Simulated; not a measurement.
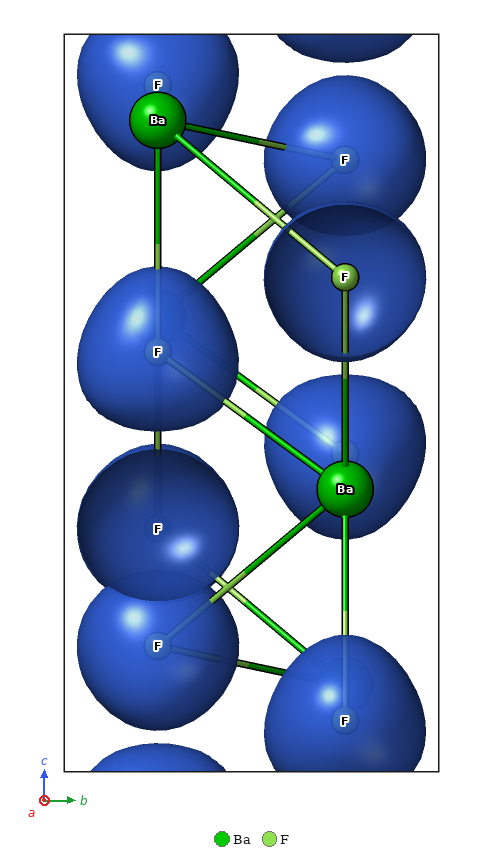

*BaF$_{2}$. Bonding charge density, ρ(crystal) − Σ ρ(neutral atoms): blue surfaces at +0.05, none at −0.05 e/Å³, in the conventional cell seen along the a axis (the regions close to the nuclei are left out). Cores are masked to 1.0 Å (Ba) and 0.6 Å (F).*

Space group Pnma. The cell comes from a database of computed structures, not from a measurement.

These are results of DFT PBE, scalar-relativistic, plane waves, PAW, not measurements.

In a PAW calculation such maps are meaningful between the atoms, not at the nuclei.

The calculation's input:

```
crystal:
  lattice:
    - [6.71352662, 0.0, 0.0]
    - [0.0, 4.05260891, 0.0]
    - [0.0, 0.0, 7.97851119]
  atoms:
    - { symbol: Ba, position: [0.24916096, 0.75, 0.11679059] }
    - { symbol: Ba, position: [0.25083904, 0.25, 0.61679059] }
    - { symbol: Ba, position: [0.75083904, 0.25, 0.88320941] }
    - { symbol: Ba, position: [0.74916096, 0.75, 0.38320941] }
    - { symbol: F, position: [0.03040826, 0.25, 0.32958607] }
    - { symbol: F, position: [0.64232027, 0.25, 0.5693078] }
    - { symbol: F, position: [0.96959174, 0.75, 0.67041393] }
    - { symbol: F, position: [0.35767973, 0.75, 0.4306922] }
    - { symbol: F, position: [0.46959174, 0.75, 0.82958607] }
    - { symbol: F, position: [0.85767973, 0.75, 0.0693078] }
    - { symbol: F, position: [0.14232027, 0.25, 0.9306922] }
    - { symbol: F, position: [0.53040826, 0.25, 0.17041393] }
basis:
  ecutwfc: 420
  fft_grid_basis: typed
kpoints:
  mp_grid: { grid: [6, 8, 4] }
hamiltonian:
  xc: pbe
  pseudopotentials: { kind: paw }
scf:
  occupations: { method: gaussian, width: 0.05 }
output:
  forces: true
  stress: true
  eigenvalues: true
  bader: true
  write_density: true
  volumetric_format: npy
  elf: true
```

Run with:

```sh
dft run input.yaml --threads 1 --pin off --max-ram 3072MiB --backend cpu --events-out ev --progress --plain --runs-dir out
```

The picture shows the conventional cell (a = 6.71 Å, b = 4.05 Å, c = 7.98 Å, α = 90.00°, β = 90.00°, γ = 90.00°).

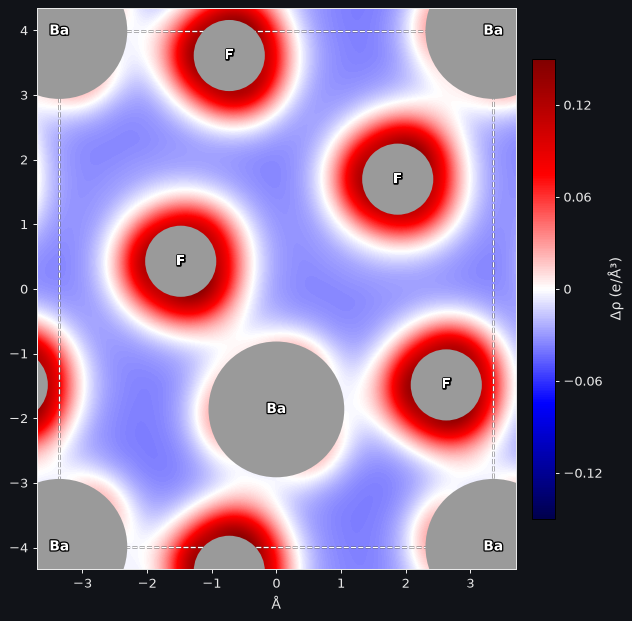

Also shown: a map on the (010) plane of the conventional cell, with grey discs over the atomic cores.

> Where does charge go when the atoms form this crystal?

Ba–F (2.61 Å): Δρ is +0.006 e/Å³ at the midpoint, so little or no bond charge builds up halfway.
- Over the whole cell, outside the masked cores, the largest gain lies at the edge of the masked core of F, and the largest loss, 0.04 e/Å³, lies 1.9 Å from a fluorine nucleus and 2.1 Å from a barium one.
- In all about 0.23 e an atom is rearranged against the free atoms.
- Bader charges: Ba +1.68 and F −0.84 e.

Run time: 120 s on 1 thread of Arm Neoverse V1 (shared host), peak memory 0.76 GiB.
